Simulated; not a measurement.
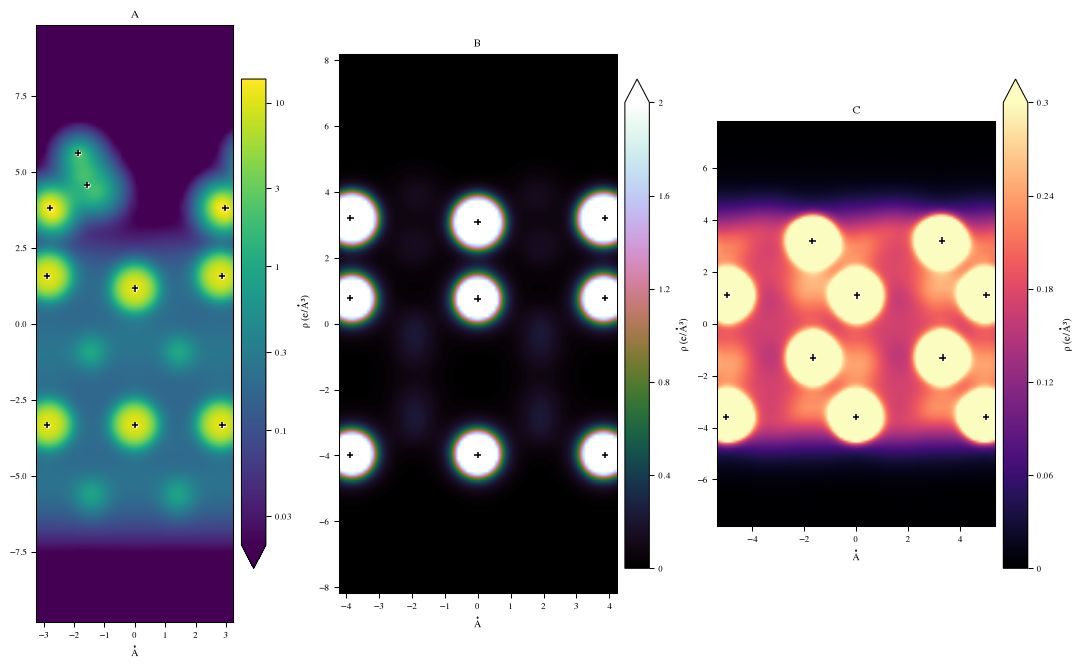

The valence charge density (pseudo) of 3 systems, each on a plane through atoms (crosses mark nuclei in the plane).

These are results of an electronic-structure code, DFT PBE+D3(BJ), scalar-relativistic, plane waves, PAW, not measurements.

System 1: Ti (slab), the (110) plane of the calculation cell, a cut from vacuum to vacuum. Not relaxed (largest force component 0.7 eV/Å); computed without spin polarisation.

```
CELL_PARAMETERS angstrom
5.77293 0.00000 0.00000
-2.88646 4.99950 0.00000
0.00000 0.00000 26.55062
ATOMIC_POSITIONS crystal
Ti 0.33333 0.16667 0.30131
Ti 0.33333 0.66667 0.30131
Ti 0.83333 0.16667 0.30131
Ti 0.83333 0.66667 0.30131
Ti 0.16667 0.33333 0.38745
Ti 0.16667 0.83333 0.38745
Ti 0.66667 0.33333 0.38745
Ti 0.66667 0.83333 0.38745
Ti 0.34203 0.16998 0.47775
Ti 0.33271 0.66591 0.47329
Ti 0.82900 0.17022 0.47814
Ti 0.82897 0.65764 0.47822
Ti 0.17257 0.34159 0.55659
Ti 0.17254 0.82952 0.55691
Ti 0.66429 0.33125 0.57214
Ti 0.65574 0.82744 0.55721
```

System 2: CaF2 (slab), the (100) plane of the calculation cell, a cut from vacuum to vacuum. Not relaxed (largest force component 0.3 eV/Å).

```xyz
36
Lattice="7.7348 0.0000 0.0000 -3.8674 6.6985 0.0000 0.0000 0.0000 27.7103" Properties=species:S:1:pos:R:3 pbc="T T T"
F     1.9337    3.3493    8.0000
F     3.8674    0.0000    8.0000
F    -1.9337    3.3493    8.0000
F     0.0000    0.0000    8.0000
Ca    1.9337    1.1164    8.7894
Ca    0.0000    4.4657    8.7894
Ca    5.8010    1.1164    8.7894
Ca    3.8674    4.4657    8.7894
F     3.8674    2.2328    9.5789
F     1.9337    5.5821    9.5789
F     0.0000    2.2328    9.5789
F    -1.9337    5.5821    9.5789
F     3.8674    4.4657   11.1578
F     5.8010    1.1164   11.1578
F     0.0000    4.4657   11.1578
F     1.9337    1.1164   11.1578
Ca    3.8654    2.2321   11.9356
Ca    1.9390    5.5856   11.9542
Ca    0.0015    2.2256   11.9534
Ca   -1.9394    5.5875   11.9534
F    -1.9222    3.3562   12.7431
F     3.8638    6.6973   12.7520
F     1.9206    3.3608   12.7448
F     0.0028    6.6829   12.7456
F    -1.9485    5.6016   14.3287
F     0.0101    2.2125   14.3293
F     1.9475    5.5911   14.3403
F     3.8539    2.2282   14.2506
Ca    5.7964    3.3490   15.0713
Ca    3.8618    6.6966   15.1838
Ca    1.9409    3.3474   15.0910
Ca    3.8692    0.0102   15.0918
F    -0.0107    4.4618   15.9378
F     1.9980    1.1517   15.9595
F     3.8818    4.3739   15.9265
F     5.7281    1.1815   15.9223
```

System 3: Ti16H3CF (slab), the (010) plane of the calculation cell, a cut from vacuum to vacuum. Relaxed with some atoms held in place (force components of up to 0.6 eV/Å remain on those); computed without spin polarisation.

```
CELL_PARAMETERS angstrom
5.77293 0.00000 0.00000
-2.88646 4.99950 0.00000
0.00000 0.00000 26.55062
ATOMIC_POSITIONS crystal
Ti 0.33333 0.16667 0.30131
Ti 0.33333 0.66667 0.30131
Ti 0.83333 0.16667 0.30131
Ti 0.83333 0.66667 0.30131
Ti 0.16667 0.33333 0.38745
Ti 0.16667 0.83333 0.38745
Ti 0.66667 0.33333 0.38745
Ti 0.66667 0.83333 0.38745
Ti 0.34203 0.16998 0.47775
Ti 0.33271 0.66591 0.47329
Ti 0.82900 0.17022 0.47814
Ti 0.82897 0.65764 0.47822
Ti 0.17257 0.34159 0.55659
Ti 0.17254 0.82952 0.55691
Ti 0.66429 0.33125 0.57214
Ti 0.65574 0.82744 0.55721
C 0.90299 0.34970 0.68485
F 0.68581 0.33846 0.65632
H 0.08501 0.53386 0.67374
H 0.85050 0.34925 0.72454
H 0.91724 0.17336 0.67436
```

Which map belongs to which system?

Answer. Panel A is system 3, Ti16H3CF: the plane holds Ti, C, F and H. C–H (1.10 Å): ρ at the midpoint is about 2 e/Å³. Panel B is system 2, CaF2: the plane holds F and Ca. Ca–F (2.33 Å): ρ is about 0.24 e/Å³ halfway. Panel C is system 1, Ti: the plane holds Ti. Ti–Ti (2.70 Å): ρ is about 0.23 e/Å³ halfway.

Wall-clock times: PBE+D3(BJ) single point (2 runs, 16 to 36 atoms), 25 to 62 s each; PBE+D3(BJ) relaxation (21 atoms), 20 min. They ran on 4 threads of Arm Neoverse V1 or Arm Neoverse V2. Launch command: `dft run input.yaml --threads 4 --pin off --max-ram 10240MiB --backend cpu --events-out ev --progress --plain --runs-dir out`. The times give a sense of scale, and aren't a controlled comparison. The hosts were shared with other jobs. The program was a development build.
